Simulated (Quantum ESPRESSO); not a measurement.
**Run report: PtTe, single-point calculation (part 1 of 2)**

PtTe (R-3m, 4 atoms in the cell), computed with Kohn-Sham DFT of a periodic cell, PBEsol, GBRV 1.5 PBEsol, no spin polarisation (Quantum ESPRESSO 7.5).

The structure derives from an entry of the Crystallography Open Database. The volume is scaled by 0.98.

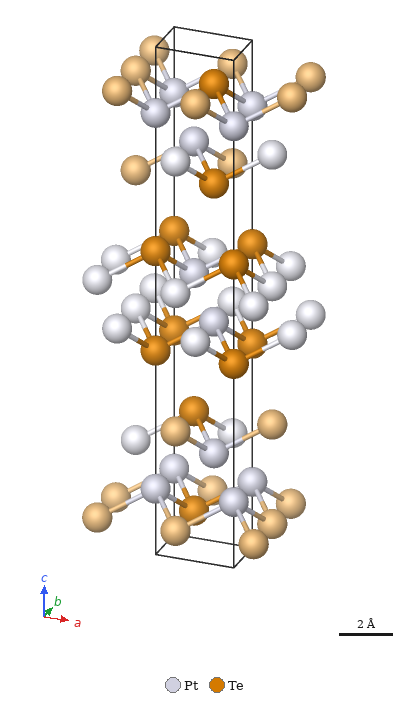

Fig. 1: The structure (ball-and-stick view of the cell 3 times as large as that of the calculation, set on its symmetry axes, seen slightly off an axis; neighbours outside the cell are drawn fainter). An atom can appear more than once, as a periodic image.

## Input file
```
&CONTROL
  calculation = 'scf'
  prefix = 'pwscf'
  outdir = './tmp'
  pseudo_dir = './pseudo'
  tstress = .true.
  disk_io = 'nowf'
/
&SYSTEM
  ibrav = 0
  nat = 4
  ntyp = 2
  ecutwfc = 45
  ecutrho = 360
  nbnd = 31
  occupations = 'smearing'
  smearing = 'fd'
  degauss = 0.00367493
/
&ELECTRONS
  conv_thr = 8d-10
  electron_maxstep = 120
  mixing_beta = 0.5
/
ATOMIC_SPECIES
Pt   195.0840 pt_pbesol_v1.4.uspp.F.UPF
Te   127.6000 te_pbesol_v1.uspp.F.UPF
CELL_PARAMETERS angstrom
   1.9682666240    1.1363792652    6.6163272091
  -1.9682666240    1.1363792652    6.6163272091
   0.0000000000   -2.2727585304    6.6163272091
ATOMIC_POSITIONS crystal
Pt     0.1296666667    0.1296666667    0.1296666667
Pt     0.8703333333    0.8703333333    0.8703333333
Te     0.4020000000    0.4020000000    0.4020000000
Te     0.5980000000    0.5980000000    0.5980000000
K_POINTS automatic
8 8 8 0 0 0
```

Machine: 2 threads of Arm Neoverse V1, 24 GiB of memory available, shared host.

Launch command:
```bash
OMP_NUM_THREADS=1 mpirun -n 2 pw.x -nk 2 -in pw.in > pw.out
```

## Output
```
This program is part of the open-source Quantum ESPRESSO suite
     for quantum simulation of materials; please cite
         "P. Giannozzi et al., J. Phys.:Condens. Matter 21 395502 (2009);
         "P. Giannozzi et al., J. Phys.:Condens. Matter 29 465901 (2017);
         "P. Giannozzi et al., J. Chem. Phys. 152 154105 (2020);
          URL
     in publications or presentations arising from this work. More details at

     Message from routine setup:
     using ibrav=0 with symmetry is DISCOURAGED, use correct ibrav instead

     K-points division:     npool     =       2
     Subspace diagonalization in iterative solution of the eigenvalue problem:
     a serial algorithm will be used

     G-vector sticks info
     --------------------
     sticks:   dense  smooth     PW     G-vecs:    dense   smooth      PW
     Sum        2695    1353    423                69057    24425    4357

     Using Slab Decomposition

     bravais-lattice index     =            0
     lattice parameter (alat)  =      13.2201  a.u.
     unit-cell volume          =     599.2003 (a.u.)^3
     number of atoms/cell      =            4
     number of atomic types    =            2
     number of electrons       =        44.00
     number of Kohn-Sham states=           31
     kinetic-energy cutoff     =      45.0000  Ry
     charge density cutoff     =     360.0000  Ry
     scf convergence threshold =      8.0E-10
     mixing beta               =       0.5000
     number of iterations used =            8  plain     mixing
     Exchange-correlation= SLA  PW   PSX  PSC
                           (   1   4  10   8   0   0   0)

     celldm(1)=  13.220146  celldm(2)=   0.000000  celldm(3)=   0.000000
     celldm(4)=   0.000000  celldm(5)=   0.000000  celldm(6)=   0.000000

     crystal axes: (cart. coord. in units of alat)
               a(1) = (   0.281350   0.162437   0.945757 )
               a(2) = (  -0.281350   0.162437   0.945757 )
               a(3) = (   0.000000  -0.324875   0.945757 )

     reciprocal axes: (cart. coord. in units 2 pi/alat)
               b(1) = (  1.777147  1.026037  0.352451 )
               b(2) = ( -1.777147  1.026037  0.352451 )
               b(3) = (  0.000000 -2.052073  0.352451 )

     PseudoPot. # 1 for Pt read from file:
     pt_pbesol_v1.4.uspp.F.UPF
     Pseudo is Ultrasoft + core correction, Zval = 16.0
     Generated by new atomic code, or converted to UPF format
     Using radial grid of  985 points,  6 beta functions with:
                l(1) =   0
                l(2) =   0
                l(3) =   1
                l(4) =   1
                l(5) =   2
                l(6) =   2
     Q(r) pseudized with  8 coefficients,  rinner =    1.300   1.300   1.300
                                                       1.300   1.300

     PseudoPot. # 2 for Te read from file:
     te_pbesol_v1.uspp.F.UPF
     Pseudo is Ultrasoft + core correction, Zval =  6.0
     Generated by new atomic code, or converted to UPF format
     Using radial grid of  891 points,  5 beta functions with:
                l(1) =   0
                l(2) =   0
                l(3) =   1
                l(4) =   1
                l(5) =   2
     Q(r) pseudized with  6 coefficients,  rinner =    1.800   1.800   1.800
                                                       1.800   1.800

     atomic species   valence    mass     pseudopotential
     Pt               16.00   195.08400     Pt( 1.00)
     Te                6.00   127.60000     Te( 1.00)

     12 Sym. Ops., with inversion, found

   Cartesian axes

     site n.     atom                  positions (alat units)
         1        Pt     tau(   1) = (   0.0000000  -0.0000000   0.3678995  )
         2        Pt     tau(   2) = (   0.0000000   0.0000000   2.4693717  )
         3        Te     tau(   3) = (   0.0000000  -0.0000000   1.1405830  )
         4        Te     tau(   4) = (  -0.0000000   0.0000000   1.6966882  )

     number of k points=    65  Fermi-Dirac smearing, width (Ry)=  0.0037
                       cart. coord. in units 2pi/alat
        k(    1) = (   0.0000000   0.0000000   0.0000000), wk =   0.0039062
        k(    2) = (   0.0000000  -0.2565091   0.0440564), wk =   0.0234375
        k(    3) = (   0.0000000  -0.5130183   0.0881128), wk =   0.0234375
        k(    4) = (   0.0000000  -0.7695274   0.1321692), wk =   0.0234375
        k(    5) = (   0.0000000   1.0260365  -0.1762257), wk =   0.0117188
        k(    6) = (  -0.2221434  -0.1282546   0.0881128), wk =   0.0234375
        k(    7) = (  -0.2221434  -0.3847637   0.1321692), wk =   0.0468750
        k(    8) = (  -0.2221434  -0.6412728   0.1762257), wk =   0.0468750
        k(    9) = (  -0.2221434   1.1542911  -0.1321692), wk =   0.0468750
        k(   10) = (  -0.2221434   0.8977820  -0.0881128), wk =   0.0468750
        k(   11) = (  -0.2221434   0.6412728  -0.0440564), wk =   0.0468750
        k(   12) = (  -0.2221434   0.3847637   0.0000000), wk =   0.0234375
        k(   13) = (  -0.4442869  -0.2565091   0.1762257), wk =   0.0234375
        k(   14) = (  -0.4442869  -0.5130183   0.2202821), wk =   0.0468750
        k(   15) = (  -0.4442869   1.2825457  -0.0881128), wk =   0.0468750
        k(   16) = (  -0.4442869   1.0260365  -0.0440564), wk =   0.0468750
        k(   17) = (  -0.4442869   0.7695274   0.0000000), wk =   0.0234375
        k(   18) = (  -0.6664303  -0.3847637   0.2643385), wk =   0.0234375
        k(   19) = (  -0.6664303   1.4108003  -0.0440564), wk =   0.0468750
        k(   20) = (  -0.6664303   1.1542911   0.0000000), wk =   0.0234375
        k(   21) = (   0.8885737   0.5130183  -0.3524513), wk =   0.0117188
        k(   22) = (   0.0000000   0.0000000   0.1321692), wk =   0.0078125
        k(   23) = (   0.0000000  -0.2565091   0.1762257), wk =   0.0234375
        k(   24) = (   0.0000000  -0.5130183   0.2202821), wk =   0.0234375
        k(   25) = (   0.0000000   1.2825457  -0.0881128), wk =   0.0234375
        k(   26) = (   0.0000000   1.0260365  -0.0440564), wk =   0.0234375
        k(   27) = (   0.0000000   0.7695274   0.0000000), wk =   0.0234375
        k(   28) = (   0.0000000   0.5130183   0.0440564), wk =   0.0234375
        k(   29) = (  -0.2221434  -0.1282546   0.2202821), wk =   0.0234375
        k(   30) = (  -0.2221434  -0.3847637   0.2643385), wk =   0.0468750
        k(   31) = (  -0.2221434   1.4108003  -0.0440564), wk =   0.0468750
        k(   32) = (  -0.2221434   1.1542911   0.0000000), wk =   0.0468750
        k(   33) = (  -0.2221434   0.8977820   0.0440564), wk =   0.0468750
        k(   34) = (  -0.2221434   0.6412728   0.0881128), wk =   0.0468750
        k(   35) = (  -0.4442869  -0.2565091   0.3083949), wk =   0.0234375
        k(   36) = (  -0.4442869   1.5390548   0.0000000), wk =   0.0468750
        k(   37) = (  -0.4442869   1.2825457   0.0440564), wk =   0.0468750
        k(   38) = (  -0.4442869   1.0260365   0.0881128), wk =   0.0468750
        k(   39) = (  -0.4442869   0.7695274   0.1321692), wk =   0.0468750
        k(   40) = (   1.1107171   0.6412728  -0.3083949), wk =   0.0234375
        k(   41) = (   1.1107171   0.3847637  -0.2643385), wk =   0.0468750
        k(   42) = (   1.1107171   0.1282546  -0.2202821), wk =   0.0468750
        k(   43) = (   1.1107171  -0.1282546  -0.1762257), wk =   0.0234375
        k(   44) = (   0.8885737   0.5130183  -0.2202821), wk =   0.0234375
        k(   45) = (   0.8885737   0.2565091  -0.1762257), wk =   0.0468750
        k(   46) = (   0.6664303   0.3847637  -0.1321692), wk =   0.0234375
        k(   47) = (   0.0000000   0.0000000   0.2643385), wk =   0.0078125
        k(   48) = (   0.0000000  -0.2565091   0.3083949), wk =   0.0234375
        k(   49) = (   0.0000000   1.5390548   0.0000000), wk =   0.0234375
        k(   50) = (   0.0000000   1.2825457   0.0440564), wk =   0.0234375
        k(   51) = (   0.0000000   1.0260365   0.0881128), wk =   0.0234375
        k(   52) = (  -0.2221434  -0.1282546   0.3524513), wk =   0.0234375
        k(   53) = (  -0.2221434   1.6673094   0.0440564), wk =   0.0468750
        k(   54) = (  -0.2221434   1.4108003   0.0881128), wk =   0.0468750
        k(   55) = (  -0.2221434   1.1542911   0.1321692), wk =   0.0468750
        k(   56) = (   1.3328606   0.7695274  -0.2643385), wk =   0.0234375
        k(   57) = (   1.3328606   0.5130183  -0.2202821), wk =   0.0468750
        k(   58) = (   1.3328606   0.2565091  -0.1762257), wk =   0.0234375
        k(   59) = (   1.1107171   0.6412728  -0.1762257), wk =   0.0234375
        k(   60) = (  -0.0000000   0.0000000   0.3965077), wk =   0.0078125
        k(   61) = (  -0.0000000   1.7955640   0.0881128), wk =   0.0234375
        k(   62) = (  -0.0000000   1.5390548   0.1321692), wk =   0.0234375
        k(   63) = (   1.5550040   0.8977820  -0.2202821), wk =   0.0234375
        k(   64) = (   1.5550040   0.6412728  -0.1762257), wk =   0.0234375
        k(   65) = (   0.0000000   0.0000000  -0.5286770), wk =   0.0039062

     Dense  grid:    69057 G-vectors     FFT dimensions: (  80,  80,  80)

     Smooth grid:    24425 G-vectors     FFT dimensions: (  60,  60,  60)

     Initial potential from superposition of free atoms

     starting charge      42.9996, renormalised to      44.0000

     negative rho (up, down):  3.745E-01 0.000E+00
     Starting wfcs are   32 randomized atomic wfcs

     Self-consistent Calculation

     iteration #  1     ecut=    45.00 Ry     beta= 0.50
     Davidson diagonalization with overlap
     ethr =  1.00E-02,  avg # of iterations =  6.0

     negative rho (up, down):  3.464E-01 0.000E+00

     total energy              =    -472.76148729 Ry
     estimated scf accuracy    <       2.89918407 Ry

     iteration #  2     ecut=    45.00 Ry     beta= 0.50
     Davidson diagonalization with overlap
     ethr =  6.59E-03,  avg # of iterations =  2.0

     negative rho (up, down):  3.517E-01 0.000E+00

     total energy              =    -473.23567322 Ry
     estimated scf accuracy    <       5.30939690 Ry

     iteration #  3     ecut=    45.00 Ry     beta= 0.50
     Davidson diagonalization with overlap
     ethr =  6.59E-03,  avg # of iterations =  2.0

     negative rho (up, down):  3.506E-01 0.000E+00

     total energy              =    -474.04200651 Ry
     estimated scf accuracy    <       0.07836515 Ry

     iteration #  4     ecut=    45.00 Ry     beta= 0.50
     Davidson diagonalization with overlap
     ethr =  1.78E-04,  avg # of iterations =  2.5

     negative rho (up, down):  3.489E-01 0.000E+00

     total energy              =    -474.05620033 Ry
     estimated scf accuracy    <       0.00504193 Ry

     iteration #  5     ecut=    45.00 Ry     beta= 0.50
     Davidson diagonalization with overlap
     ethr =  1.15E-05,  avg # of iterations =  5.0

     negative rho (up, down):  3.486E-01 0.000E+00

     total energy              =    -474.05691698 Ry
     estimated scf accuracy    <       0.00132844 Ry

     iteration #  6     ecut=    45.00 Ry     beta= 0.50
     Davidson diagonalization with overlap
     ethr =  3.02E-06,  avg # of iterations =  2.4

     negative rho (up, down):  3.487E-01 0.000E+00

     total energy              =    -474.05719366 Ry
     estimated scf accuracy    <       0.00007356 Ry

     iteration #  7     ecut=    45.00 Ry     beta= 0.50
     Davidson diagonalization with overlap
     ethr =  1.67E-07,  avg # of iterations =  2.0

     negative rho (up, down):  3.487E-01 0.000E+00

     total energy              =    -474.05720116 Ry
     estimated scf accuracy    <       0.00000402 Ry

     iteration #  8     ecut=    45.00 Ry     beta= 0.50
     Davidson diagonalization with overlap
     ethr =  9.14E-09,  avg # of iterations =  3.3

     negative rho (up, down):  3.487E-01 0.000E+00

     total energy              =    -474.05720316 Ry
     estimated scf accuracy    <       0.00000039 Ry

     iteration #  9     ecut=    45.00 Ry     beta= 0.50
     Davidson diagonalization with overlap
     ethr =  8.95E-10,  avg # of iterations =  3.0

     negative rho (up, down):  3.487E-01 0.000E+00

     total energy              =    -474.05720324 Ry
     estimated scf accuracy    <       0.00000003 Ry

     iteration # 10     ecut=    45.00 Ry     beta= 0.50
     Davidson diagonalization with overlap
     ethr =  7.88E-11,  avg # of iterations =  3.2

     negative rho (up, down):  3.487E-01 0.000E+00

     total energy              =    -474.05720326 Ry
     estimated scf accuracy    <          6.7E-09 Ry

     iteration # 11     ecut=    45.00 Ry     beta= 0.50
     Davidson diagonalization with overlap
     ethr =  1.51E-11,  avg # of iterations =  2.0

     negative rho (up, down):  3.487E-01 0.000E+00

     End of self-consistent calculation

          k = 0.0000 0.0000 0.0000 (  2997 PWs)   bands (ev):

   -40.4107 -40.4107 -40.2720 -40.2720 -40.2348 -40.1260  -1.0536   0.5543
     5.5115   6.8175   6.8175   7.5104   7.5104   7.9930   9.3451   9.3451
    10.4530  10.4530  10.7112  13.1937  13.1937  13.4256  13.7846  15.4520
    15.4520  17.0283  18.5752  18.8535  18.8535  20.6163  20.6874

          k = 0.0000-0.2565 0.0441 (  3024 PWs)   bands (ev):

   -40.4134 -40.4113 -40.2915 -40.2698 -40.2161 -40.1262  -0.8869   0.6122
     5.6746   6.8543   6.8949   7.2969   7.7219   8.0552   8.9593   9.1087
    10.4226  10.4806  10.7912  11.9198  13.1016  13.6499  14.2451  14.7985
    15.0042  17.7114  18.1884  18.8149  19.3213  19.7226  20.9850

          k = 0.0000-0.5130 0.0881 (  3038 PWs)   bands (ev):

   -40.4193 -40.4120 -40.3196 -40.2648 -40.1893 -40.1275  -0.4401   0.7748
     5.9596   6.4589   6.9987   7.4744   8.0524   8.2769   8.6785   8.8844
    10.1727  10.3326  10.6003  10.8487  11.9352  12.8193  13.7446  14.2110
    15.8560  16.9329  17.8380  19.2929  20.2208  20.5775  20.8027

          k = 0.0000-0.7695 0.1322 (  3053 PWs)   bands (ev):

   -40.4250 -40.4114 -40.3416 -40.2602 -40.1671 -40.1318   0.1151   0.9434
     5.7694   6.1330   7.2373   8.0223   8.2471   8.3563   8.6409   9.0898
     9.7054  10.0500  10.2912  10.4612  10.7463  12.0296  13.1423  13.8924
    15.1986  16.3969  17.4011  20.5656  20.8903  21.5541  21.8876

          k = 0.0000 1.0260-0.1762 (  3056 PWs)   bands (ev):

   -40.4272 -40.4106 -40.3503 -40.2584 -40.1561 -40.1362   0.4274   0.9674
     5.7066   5.9740   7.4008   7.9116   8.0444   8.3741   9.1361   9.4257
     9.6061   9.8942   9.9435  10.4955  10.5698  11.3959  12.8035  13.8675
    14.4772  16.3436  17.2833  21.2265  21.6257  21.8164  22.2739

          k =-0.2221-0.1283 0.0881 (  3021 PWs)   bands (ev):

   -40.4134 -40.4113 -40.2915 -40.2698 -40.2161 -40.1262  -0.8717   0.5805
     5.7336   6.8695   6.8732   7.3107   7.7040   8.0758   8.9517   9.0754
    10.4303  10.4830  10.7916  11.6397  13.3756  13.8969  14.3904  14.6319
    14.7905  17.5506  17.8539  18.9648  19.6999  19.7066  21.0773

          k =-0.2221-0.3848 0.1322 (  3045 PWs)   bands (ev):

   -40.4185 -40.4109 -40.3127 -40.2661 -40.1963 -40.1269  -0.5514   0.6717
     6.0194   6.6018   7.0920   7.2292   7.9900   8.1309   8.6735   8.9083
    10.3121  10.3452  10.7739  10.9610  12.4739  13.0819  13.4229  14.4814
    15.7953  17.8876  18.6132  18.6882  18.9576  19.7922  20.9171

          k =-0.2221-0.6413 0.1762 (  3058 PWs)   bands (ev):

   -40.4260 -40.4082 -40.3367 -40.2609 -40.1741 -40.1298  -0.0444   0.8584
     5.9742   6.2888   7.2211   7.6167   7.9509   8.3910   8.7467   9.1338
     9.8013   9.9813  10.6078  10.7070  11.0402  12.1006  12.4802  14.4107
    15.7536  17.5503  18.0948  19.3503  20.1088  20.4344  20.8395

          k =-0.2221 1.1543-0.1322 (  3062 PWs)   bands (ev):

   -40.4312 -40.4043 -40.3534 -40.2574 -40.1573 -40.1354   0.4079   0.9765
     5.7843   6.1834   7.3900   7.6310   7.9492   8.5325   8.6328   9.5945
     9.7474   9.8589  10.2374  10.4450  10.7229  11.2421  11.9206  14.1202
    14.9942  17.4295  17.8455  19.4007  20.4659  21.9747  22.3749

          k =-0.2221 0.8978-0.0881 (  3067 PWs)   bands (ev):

   -40.4312 -40.4043 -40.3534 -40.2574 -40.1573 -40.1354   0.3872   1.0017
     5.8281   6.1337   7.4077   7.5242   8.0264   8.5691   8.8510   9.4401
     9.7001   9.8677  10.2529  10.3174  10.6943  11.0108  12.0547  14.3532
    15.2397  17.3761  17.8373  19.2513  20.5650  21.4580  22.3829

          k =-0.2221 0.6413-0.0441 (  3046 PWs)   bands (ev):

   -40.4260 -40.4082 -40.3367 -40.2609 -40.1741 -40.1298  -0.0840   0.9165
     6.0654   6.2130   7.2570   7.4479   7.9582   8.6195   8.7526   8.9001
     9.8318  10.0035  10.5284  10.6325  11.1741  11.8998  12.5128  14.7690
    16.2956  17.3626  18.0254  19.1448  19.4945  20.7534  20.9601

          k =-0.2221 0.3848 0.0000 (  3046 PWs)   bands (ev):

   -40.4185 -40.4109 -40.3127 -40.2661 -40.1963 -40.1269  -0.5891   0.7406
     5.9229   6.6236   7.1098   7.1996   7.9919   8.1864   8.7206   8.7439
    10.3224  10.3794  10.7652  11.0170  12.5970  13.1281  13.2130  14.9030
    15.4997  18.1009  18.4488  18.7062  18.8592  19.8191  20.8014

          k =-0.4443-0.2565 0.1762 (  3057 PWs)   bands (ev):

   -40.4193 -40.4120 -40.3196 -40.2648 -40.1893 -40.1276  -0.3755   0.6578
     6.2804   6.5128   7.0375   7.2090   8.2155   8.3276   8.5717   8.6666
     9.8934  10.3315  10.5137  10.6415  12.6180  12.8776  14.0453  14.2613
    15.4878  16.7549  17.9846  19.1766  19.8160  20.2137  21.6661

          k =-0.4443-0.5130 0.2203 (  3057 PWs)   bands (ev):

   -40.4260 -40.4082 -40.3367 -40.2609 -40.1741 -40.1298   0.0122   0.7668
     6.1065   6.5755   7.1532   7.3609   7.9141   8.3918   8.6689   9.0966
     9.6667   9.8753  10.5264  10.6756  11.3575  11.7027  13.3626  14.3077
    16.0868  17.2540  18.5099  18.6213  19.1015  20.5647  21.3725

          k =-0.4443 1.2825-0.0881 (  3060 PWs)   bands (ev):

   -40.4339 -40.3987 -40.3568 -40.2565 -40.1583 -40.1346   0.4367   0.9173
     6.0193   6.6582   6.9249   7.6667   7.9796   8.1387   8.5986   8.9738
     9.8545   9.9597  10.1821  10.5639  10.9354  11.1211  12.2815  14.0526
    15.6284  17.1335  18.8865  19.1752  20.3658  20.5764  21.2746

          k =-0.4443 1.0260-0.0441 (  3070 PWs)   bands (ev):

   -40.4371 -40.3902 -40.3694 -40.2546 -40.1488 -40.1401   0.6133   1.0060
     6.1802   6.4572   6.9632   7.3860   7.7304   8.4381   8.9577   9.1216
     9.5134   9.8992  10.0603  10.4238  11.0492  11.1502  11.3402  14.0635
    15.5338  17.1909  19.1419  19.4364  19.9918  21.5399  22.0578

          k =-0.4443 0.7695 0.0000 (  3060 PWs)   bands (ev):
```

Run time: the PBEsol single point behind this (4 atoms in its input) took 2.7 min (wall time) on 2 MPI ranks of Arm Neoverse V1. The machine was shared, so the time is rough.
